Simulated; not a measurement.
Geometry relaxation of Ta4C3 (part 2 of 2)

Ta4C3 (slab, 7 atoms in the cell); DFT, PBE, plane waves, PAW, no spin polarisation; cutoff 420 eV, 9×9×1 k-mesh, Gaussian smearing of 0.1 eV. The structure derives from an entry of the Crystallography Open Database. Some settings of this run were made unusual or wrong on purpose. The input holds or restrains some coordinates.

Geometry of the input (Å; fractional positions):
```
3.1223  0.0000  0.0000
-1.5611  2.7040  0.0000
0.0000  0.0000  26.4683
Ta 0.6667  0.3333  0.3211
C  0.0000  0.0000  0.3685
Ta 0.3333  0.6667  0.4159
Ta 0.6667  0.3333  0.5103
C  0.0000  0.0000  0.5573
Ta 0.3333  0.6667  0.6031
C  0.3333  0.6667  0.6960
```

The program's output, continued
```
relax step   3: F+E_penalty+E_count = -40478.31313310 eV  Δ(F+E_penalty+E_count) = -4.883e-2 eV  max|allowed force component| = 7.557e-1 eV/Å  Δτ_max = 0.1941 Å  (18 SCF iters, accepted)
efield: sawtooth ramp at fractional position 0.9886 (handed on by an earlier solve), width 0.0400; the density the first Hamiltonian is built on has a dipole p = -0.124 e·Å; the dipole correction subtracts the counter field D = -1.00e-1 V/Å, which shifts the + side's vacuum level by +2.65 eV against the − side's; the planar-averaged density in the ramp window peaks in size at 8.8e-7 e/Å³
preconditioner: auto → LDOS  [metal: Δε(μ)=0.035 eV  Ē_g=6.198 eV  σ=0.100 eV  W_gap=0.20  n_scr=18 (ndim 8)  ℏωp=14.1 eV  f_vac=0.508  D(μ)=7.88/eV (n_scr^D=74)  β→1.0]
SCF 4 converged in 18 iterations: F = -40478.337360 eV  dr2 = 4.10e-15
relax step   4: F+E_penalty+E_count = -40478.33736024 eV  Δ(F+E_penalty+E_count) = -2.423e-2 eV  max|allowed force component| = 1.184e-1 eV/Å  Δτ_max = 0.0696 Å  (18 SCF iters, accepted)
efield: sawtooth ramp at fractional position 0.9886 (handed on by an earlier solve), width 0.0400; the density the first Hamiltonian is built on has a dipole p = -0.125 e·Å; the dipole correction subtracts the counter field D = -1.01e-1 V/Å, which shifts the + side's vacuum level by +2.68 eV against the − side's; the planar-averaged density in the ramp window peaks in size at 1.1e-6 e/Å³
preconditioner: auto → LDOS  [metal: Δε(μ)=0.013 eV  Ē_g=6.204 eV  σ=0.100 eV  W_gap=0.07  n_scr=18 (ndim 8)  ℏωp=14.1 eV  f_vac=0.508  D(μ)=7.21/eV (n_scr^D=50)  β→1.0]
SCF 5 converged in 16 iterations: F = -40478.338534 eV  dr2 = 5.02e-15
relax step   5: F+E_penalty+E_count = -40478.33853368 eV  Δ(F+E_penalty+E_count) = -1.173e-3 eV  max|allowed force component| = 9.633e-2 eV/Å  Δτ_max = 0.0272 Å  (16 SCF iters, accepted)
SCF iter   1: F=—  HF=-40478.339261 eV  |F-HF|=—  |Δ(HF+E_count)|=         —  Δρ=5.73e-4  dr2=1.72e-3  ethr=7.77e-5  p=-0.125 e·Å  D=-1.01e-1 V/Å  ΔV_dip=2.68 eV  dr2_dipole=2.79e-5  V_vac-E_F(+/−)=7.53/4.86 eV  ⟨swp⟩=1.8  Hψ=721  notcnv=0
efield: sawtooth ramp at fractional position 0.9886 (handed on by an earlier solve), width 0.0400; the density the first Hamiltonian is built on has a dipole p = -0.125 e·Å; the dipole correction subtracts the counter field D = -1.01e-1 V/Å, which shifts the + side's vacuum level by +2.68 eV against the − side's; the planar-averaged density in the ramp window peaks in size at 1.1e-6 e/Å³
preconditioner: auto → LDOS  [metal: Δε(μ)=0.056 eV  Ē_g=6.208 eV  σ=0.100 eV  W_gap=0.29  n_scr=18 (ndim 8)  ℏωp=14.1 eV  f_vac=0.508  D(μ)=7.26/eV (n_scr^D=50)  β→1.0]
SCF iter   2: F=—  HF=-40478.339096 eV  |F-HF|=—  |Δ(HF+E_count)|=   1.65e-4  Δρ=3.19e-4  dr2=6.28e-4  ethr=2.69e-6  p=-0.125 e·Å  D=-1.01e-1 V/Å  ΔV_dip=2.68 eV  dr2_dipole=3.79e-6  V_vac-E_F(+/−)=7.53/4.86 eV  ⟨swp⟩=2.0  Hψ=743  notcnv=0
SCF iter   3: F=—  HF=-40478.339008 eV  |F-HF|=—  |Δ(HF+E_count)|=   8.78e-5  Δρ=7.58e-5  dr2=4.16e-5  ethr=9.81e-7  p=-0.125 e·Å  D=-1.01e-1 V/Å  ΔV_dip=2.68 eV  dr2_dipole=1.75e-7  V_vac-E_F(+/−)=7.53/4.85 eV  ⟨swp⟩=2.6  Hψ=778  notcnv=0
SCF iter   4: F=—  HF=-40478.338997 eV  |F-HF|=—  |Δ(HF+E_count)|=   1.11e-5  Δρ=2.71e-5  dr2=1.25e-5  ethr=6.50e-8  p=-0.125 e·Å  D=-1.01e-1 V/Å  ΔV_dip=2.68 eV  dr2_dipole=3.71e-6  V_vac-E_F(+/−)=7.53/4.85 eV  ⟨swp⟩=2.6  Hψ=708  notcnv=0
SCF iter   5: F=—  HF=-40478.338996 eV  |F-HF|=—  |Δ(HF+E_count)|=   8.28e-7  Δρ=1.28e-5  dr2=2.85e-6  ethr=1.96e-8  p=-0.125 e·Å  D=-1.01e-1 V/Å  ΔV_dip=2.68 eV  dr2_dipole=9.04e-7  V_vac-E_F(+/−)=7.53/4.85 eV  ⟨swp⟩=1.1  Hψ=450  notcnv=0
SCF iter   6: F=—  HF=-40478.338858 eV  |F-HF|=—  |Δ(HF+E_count)|=   1.39e-4  Δρ=2.68e-6  dr2=6.14e-8  ethr=4.45e-9  p=-0.125 e·Å  D=-1.01e-1 V/Å  ΔV_dip=2.68 eV  dr2_dipole=2.24e-8  V_vac-E_F(+/−)=7.53/4.86 eV  ⟨swp⟩=2.0  Hψ=617  notcnv=0
SCF iter   7: F=—  HF=-40478.338858 eV  |F-HF|=—  |Δ(HF+E_count)|=   4.26e-8  Δρ=7.25e-7  dr2=8.02e-9  ethr=9.60e-11  p=-0.125 e·Å  D=-1.01e-1 V/Å  ΔV_dip=2.68 eV  dr2_dipole=2.16e-9  V_vac-E_F(+/−)=7.53/4.86 eV  ⟨swp⟩=2.0  Hψ=693  notcnv=0
SCF iter   8: F=—  HF=-40478.338858 eV  |F-HF|=—  |Δ(HF+E_count)|=   8.83e-9  Δρ=5.33e-7  dr2=2.38e-9  ethr=1.25e-11  p=-0.125 e·Å  D=-1.01e-1 V/Å  ΔV_dip=2.68 eV  dr2_dipole=2.54e-10  V_vac-E_F(+/−)=7.53/4.86 eV  ⟨swp⟩=1.9  Hψ=603  notcnv=0
SCF iter   9: F=—  HF=-40478.338858 eV  |F-HF|=—  |Δ(HF+E_count)|=   4.18e-9  Δρ=3.31e-7  dr2=8.87e-10  ethr=3.72e-12  p=-0.125 e·Å  D=-1.01e-1 V/Å  ΔV_dip=2.68 eV  dr2_dipole=1.97e-11  V_vac-E_F(+/−)=7.53/4.86 eV  ⟨swp⟩=1.4  Hψ=459  notcnv=0
SCF iter  10: F=—  HF=-40478.338858 eV  |F-HF|=—  |Δ(HF+E_count)|=  9.46e-10  Δρ=1.29e-7  dr2=7.58e-11  ethr=1.39e-12  p=-0.125 e·Å  D=-1.01e-1 V/Å  ΔV_dip=2.68 eV  dr2_dipole=1.30e-11  V_vac-E_F(+/−)=7.53/4.86 eV  ⟨swp⟩=2.1  Hψ=535  notcnv=0
SCF iter  11: F=—  HF=-40478.338858 eV  |F-HF|=—  |Δ(HF+E_count)|=  1.02e-10  Δρ=5.04e-8  dr2=2.15e-11  ethr=1.18e-13 (applied; sched 1.00e-12)  p=-0.125 e·Å  D=-1.01e-1 V/Å  ΔV_dip=2.68 eV  dr2_dipole=2.03e-12  V_vac-E_F(+/−)=7.53/4.86 eV  ⟨swp⟩=2.7  Hψ=751  notcnv=0  defer=15
SCF iter  12: F=—  HF=-40478.338858 eV  |F-HF|=—  |Δ(HF+E_count)|=  2.18e-11  Δρ=2.33e-8  dr2=5.22e-12  ethr=3.37e-14 (applied; sched 1.00e-12)  p=-0.125 e·Å  D=-1.01e-1 V/Å  ΔV_dip=2.68 eV  dr2_dipole=8.66e-13  V_vac-E_F(+/−)=7.53/4.86 eV  ⟨swp⟩=1.8  Hψ=558  notcnv=0  defer=19
SCF iter  13: F=—  HF=-40478.338858 eV  |F-HF|=—  |Δ(HF+E_count)|=  7.28e-12  Δρ=5.92e-9  dr2=1.79e-13  ethr=8.16e-15 (applied; sched 1.00e-12)  p=-0.125 e·Å  D=-1.01e-1 V/Å  ΔV_dip=2.68 eV  dr2_dipole=2.51e-15  V_vac-E_F(+/−)=7.53/4.86 eV  ⟨swp⟩=2.0  Hψ=579  notcnv=0  defer=19
SCF iter  14: F=-40478.338858 eV  HF=-40478.338858 eV  |F-HF|=1.46e-11  |Δ(HF+E_count)|=  4.37e-11  Δρ=1.94e-9  dr2=8.15e-15  ethr=1.00e-12  p=-0.125 e·Å  D=-1.01e-1 V/Å  ΔV_dip=2.68 eV  dr2_dipole=1.71e-17  V_vac-E_F(+/−)=7.53/4.86 eV  ⟨swp⟩=10.0  Hψ=2472  notcnv=0
SCF 6 converged in 14 iterations: F = -40478.338858 eV  dr2 = 8.15e-15
relax step   6: F+E_penalty+E_count = -40478.33885792 eV  Δ(F+E_penalty+E_count) = -3.242e-4 eV  max|allowed force component| = 6.937e-3 eV/Å  Δτ_max = 0.0102 Å  (14 SCF iters, accepted)
```

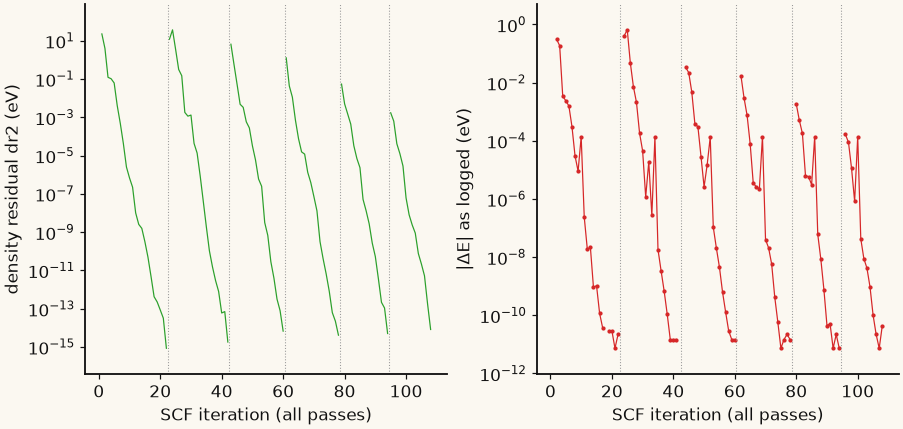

*Convergence of the self-consistent field: density residual dr2 and size of the energy change against the SCF iteration. The dotted lines part the SCF passes of the relaxation: geometry steps, rejected trials and re-solves on a re-selected basis.*

The 6 passes take 14 to 22 iterations each, 108 in all.

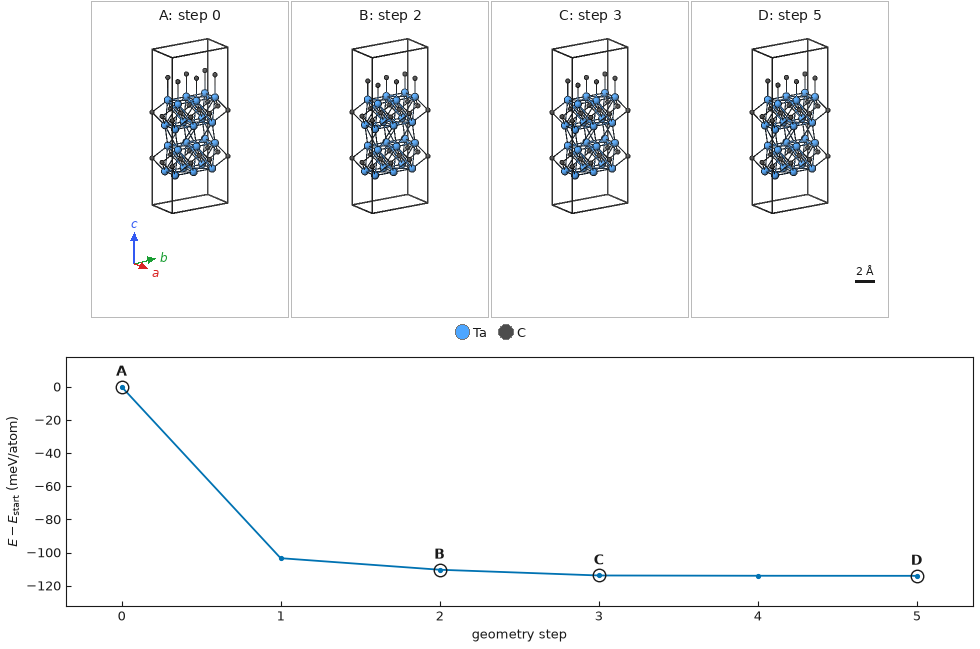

*Frames of the restrained relaxation (ball-and-stick view of the 2 × 3 repeat of the cell, with the vacuum cut short, seen slightly off an axis) above the curves, on which the letters mark them (the first geometry is step 0 here and step 1 in the log).*

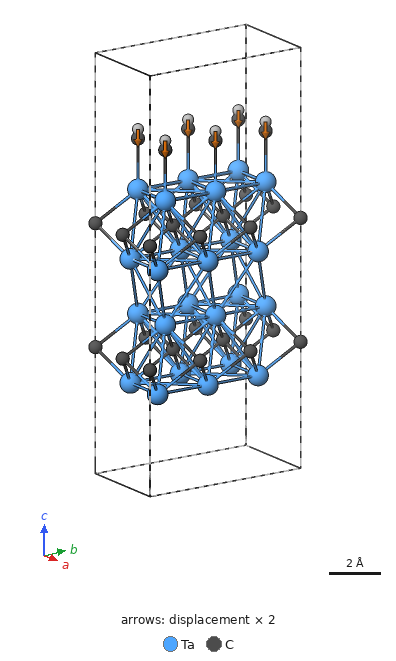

*Start (faint) and end (solid) with the displacements as orange arrows, magnified 2 times (ball-and-stick view of the 2 × 3 repeat of the cell, with the vacuum cut short, seen slightly off an axis).*

Over 5 geometry steps the energy falls by 114 meV per atom. The largest force component left free by the constraints goes from 3.4 to 0.0069 eV/Å. The largest move is that of C7, 0.38 Å. Largest moves by element: C 0.38 Å, Ta 0.04 Å. The lattice vectors keep their values. Among the contacts that change: Ta6–C7 2.460 → 2.047 Å, Ta4–Ta6 3.047 → 3.093 Å, C5–Ta6 2.172 → 2.201 Å, Ta3–Ta4 3.081 → 3.064 Å. (Atoms are counted from 1 in the order of the input.)

```
SCF converged after 14 iterations
Free energy (F): -40478.338858 eV
Harris-Foulkes:  -40478.338858 eV  (|F-HF|=1.46e-11)
Internal energy: -40478.302486 eV  (E = F + TS)
E sigma→0 (E₀):  -40478.320672 eV
Entropy (-TS):   -0.036372 eV (-5.196 meV/atom)
Fermi energy:    3.532599 eV
Dipole field:    D = -0.101183 V/Å  (p = -0.124952 e·Å, saw-weighted, corrected)
Work function:   Φ+ = 7.5333 eV   Φ− = 4.8552 eV
Levels:          The Fermi level and band energies are counted from a zero that moves with the ramp; work functions are not
--- Per-component energies (eV) ---
  E_band       = -1287.279105
  E_kinetic    = 1712.857011
  E_local      = -72775.183970  (includes V_loc(G=0)·N_el)
  E_nonlocal   = 138.800469
  E_hartree    = 35549.814308
  E_xc         = -1013.318207
  E_vxc        = -988.382053  (∫ρ·V_xc dr)
  E_paw        = -33881.891628  (= ΣΔE_a)
  E_vpaw       = -469.498502  (= ΣTr[D̂ρ^β])
  E_aug_tail   = 0.000618  (compensation charges beyond the density's cutoff)
  E_efield     = 0.006322  (sawtooth field / dipole correction)
  E_vefield    = -5.501281  (∫n·V_field dr)
  E_ewald      = 29790.612592
  E_smearing   = -0.036372  (= −TS)
  E_closure    = -0.000000  (closes the sum)
  Σ components = -40478.338858   (vs F -40478.338858, Δ=0.00e0)
--- Forces (eV/Å), atoms counted from 1 ---
  atom   1  Ta     0.00000000    -0.00000000     0.50232402
  atom   2  C      0.00000000     0.00000000    -0.14593500
  atom   3  Ta     0.00000000     0.00000000    -0.36454230
  atom   4  Ta     0.00000000    -0.00000000     0.00312823
  atom   5  C      0.00000000    -0.00000000     0.00693685
  atom   6  Ta     0.00000000     0.00000000    -0.00503132
  atom   7  C      0.00000000    -0.00000000     0.00311175
  max |Σ_I F_I| component: 7.77e-6 eV/Å
--- Band table (eV; the first three rows and the last of 12) ---
  k-point 0: bands = ["-64.5737", "-64.3649", "-64.3345", "-64.2511", "-31.4080", "-31.1495", "-30.8280", "-30.7553", "-30.7553", "-30.6644", "-30.6644", "-30.6352", "-30.6352", "-30.5949", "-30.5921", "-30.5921", "-9.4070", "-9.1234", "-6.0002", "-3.7546", "-3.3510", "-0.2509", "-0.2509", "-0.1183", "-0.1183", "0.8208", "1.7154", "2.3451", "2.8222", "3.1767", "3.4207", "3.4207", "3.8085", "3.8085", "4.5350", "4.5350", "5.2885", "5.2885", "6.1076"]
  k-point 1: bands = ["-64.5697", "-64.3603", "-64.3312", "-64.2474", "-31.3902", "-31.1368", "-30.8583", "-30.8056", "-30.7728", "-30.7223", "-30.7032", "-30.6847", "-30.6490", "-30.6450", "-30.6012", "-30.5892", "-9.2049", "-8.9530", "-5.8827", "-3.4166", "-3.0151", "-0.8371", "-0.6712", "-0.2086", "-0.0601", "1.0514", "1.8271", "2.4349", "2.6423", "2.9529", "3.1809", "3.2793", "3.6612", "4.0696", "4.1078", "4.5020", "4.9948", "5.1184", "5.8826"]
  k-point 2: bands = ["-64.5598", "-64.3482", "-64.3231", "-64.2380", "-31.3487", "-31.1194", "-30.9995", "-30.9310", "-30.8527", "-30.8365", "-30.8168", "-30.7333", "-30.7133", "-30.6836", "-30.6271", "-30.6024", "-8.7103", "-8.5312", "-5.5739", "-2.6854", "-2.2445", "-1.6725", "-1.3955", "-0.1691", "-0.0159", "0.9707", "1.5044", "1.9615", "2.2160", "2.5338", "2.6301", "3.1310", "4.0571", "4.4409", "4.5629", "4.8029", "5.1877", "5.3387", "5.6141"]
  k-point 11: bands = ["-64.5357", "-64.3167", "-64.3058", "-64.2153", "-31.2605", "-31.1903", "-31.1674", "-31.1158", "-31.0855", "-31.0578", "-31.0112", "-30.9617", "-30.9288", "-30.7602", "-30.7270", "-30.6581", "-7.6356", "-7.5440", "-4.6130", "-2.1227", "-1.9978", "-1.8870", "-1.6554", "-0.5895", "-0.4142", "1.2832", "1.5046", "1.7030", "2.0131", "2.0925", "2.9222", "3.3798", "3.6284", "4.2234", "5.2610", "5.7885", "6.0447", "6.5144", "6.5191"]
--- Relaxed structure (6 steps of the walk, 6 accepted, 0 SCFs on fresh bases) ---
  F+E_penalty+E_count = -40478.33885792 eV   max|allowed force component| = 6.937e-3 eV/Å
  atoms:
    - { symbol: Ta, position: [0.6666666666666667, 0.3333333333333333, 0.3211383097] }
    - { symbol: C, position: [6.162975822039155e-33, -9.629485417792465e-17, 0.3685027881] }
    - { symbol: Ta, position: [0.3333333333333333, 0.6666666666666666, 0.4158672665] }
    - { symbol: Ta, position: [0.6666666666666667, 0.3333333333333333, 0.5094696520543788] }
    - { symbol: C, position: [-3.4129287120023505e-19, -9.629485417792465e-17, 0.5567201820001244] }
    - { symbol: Ta, position: [0.3333333333333333, 0.6666666666666666, 0.6044360537473367] }
    - { symbol: C, position: [0.3333333333333333, 0.6666666666666666, 0.6817608339289742] }
```

Trajectory as extended XYZ (Å, eV, eV/Å), 6 frames, from step=1 to step=6
```
7
Lattice="3.1223 0.0000 0.0000 -1.5611 2.7040 0.0000 0.0000 0.0000 26.4683" Properties=species:S:1:pos:R:3:forces:R:3 step=1 energy=-40477.54036
Ta    1.5611    0.9013    8.5000    0.0000   0.0000   0.5624
C     0.0000    0.0000    9.7537    0.0000   0.0000  -0.1380
Ta    0.0000    1.8026   11.0073    0.0000   0.0000  -0.4198
Ta    1.5611    0.9013   13.5059    0.0000   0.0000  -0.2098
C     0.0000    0.0000   14.7499    0.0000   0.0000  -0.3452
Ta    0.0000    1.8026   15.9621    0.0000   0.0000   3.3844
C     0.0000    1.8026   18.4221    0.0000   0.0000  -2.8341
7
Lattice="3.1223 0.0000 0.0000 -1.5611 2.7040 0.0000 0.0000 0.0000 26.4683" Properties=species:S:1:pos:R:3:forces:R:3 step=2 energy=-40478.26430
Ta    1.5611    0.9013    8.5000    0.0000   0.0000   0.5335
C     0.0000    0.0000    9.7537    0.0000   0.0000  -0.1332
Ta    0.0000    1.8026   11.0073    0.0000   0.0000  -0.1650
Ta    1.5611    0.9013   13.5209    0.0000   0.0000   0.4302
C     0.0000    0.0000   14.7923    0.0000   0.0000   0.1000
Ta    0.0000    1.8026   16.0985    0.0000   0.0000   0.3327
C     0.0000    1.8026   18.2272    0.0000   0.0000  -1.0982
7
Lattice="3.1223 0.0000 0.0000 -1.5611 2.7040 0.0000 0.0000 0.0000 26.4683" Properties=species:S:1:pos:R:3:forces:R:3 step=3 energy=-40478.31313
Ta    1.5611    0.9013    8.5000    0.0000   0.0000   0.5426
C     0.0000    0.0000    9.7537    0.0000   0.0000  -0.1244
Ta    0.0000    1.8026   11.0073    0.0000   0.0000  -0.0471
Ta    1.5611    0.9013   13.5397    0.0000   0.0000  -0.7557
C     0.0000    0.0000   14.7664    0.0000   0.0000   0.0884
Ta    0.0000    1.8026   16.0191    0.0000   0.0000  -0.2761
C     0.0000    1.8026   18.0331    0.0000   0.0000   0.5723
7
Lattice="3.1223 0.0000 0.0000 -1.5611 2.7040 0.0000 0.0000 0.0000 26.4683" Properties=species:S:1:pos:R:3:forces:R:3 step=4 energy=-40478.33736
Ta    1.5611    0.9013    8.5000    0.0000   0.0000   0.4929
C     0.0000    0.0000    9.7537    0.0000   0.0000  -0.1534
Ta    0.0000    1.8026   11.0073    0.0000   0.0000  -0.4676
Ta    1.5611    0.9013   13.4701    0.0000   0.0000   0.0942
C     0.0000    0.0000   14.7185    0.0000   0.0000   0.0468
Ta    0.0000    1.8026   15.9832    0.0000   0.0000   0.1055
C     0.0000    1.8026   18.0375    0.0000   0.0000  -0.1184
7
Lattice="3.1223 0.0000 0.0000 -1.5611 2.7040 0.0000 0.0000 0.0000 26.4683" Properties=species:S:1:pos:R:3:forces:R:3 step=5 energy=-40478.33853
Ta    1.5611    0.9013    8.5000    0.0000   0.0000   0.5029
C     0.0000    0.0000    9.7537    0.0000   0.0000  -0.1427
Ta    0.0000    1.8026   11.0073    0.0000   0.0000  -0.3383
Ta    1.5611    0.9013   13.4880    0.0000   0.0000   0.0329
C     0.0000    0.0000   14.7456    0.0000   0.0000  -0.0963
Ta    0.0000    1.8026   16.0023    0.0000   0.0000   0.0333
C     0.0000    1.8026   18.0485    0.0000   0.0000   0.0082
7
Lattice="3.1223 0.0000 0.0000 -1.5611 2.7040 0.0000 0.0000 0.0000 26.4683" Properties=species:S:1:pos:R:3:forces:R:3 step=6 energy=-40478.33886
Ta    1.5611    0.9013    8.5000    0.0000   0.0000   0.5023
C     0.0000    0.0000    9.7537    0.0000   0.0000  -0.1459
Ta    0.0000    1.8026   11.0073    0.0000   0.0000  -0.3645
Ta    1.5611    0.9013   13.4848    0.0000   0.0000   0.0031
C     0.0000    0.0000   14.7355    0.0000   0.0000   0.0069
Ta    0.0000    1.8026   15.9984    0.0000   0.0000  -0.0050
C     0.0000    1.8026   18.0451    0.0000   0.0000   0.0031
```

Cost: the run behind this (7 atoms in its input) took 1.9 min (wall time) on one thread of Arm Neoverse V1, with a peak memory of 0.43 GiB. Command: `dft run input.yaml --threads 1 --pin off --max-ram 2560MiB --backend cpu --events-out ev --progress --plain --runs-dir out`. The host was shared, and the program was a development build.
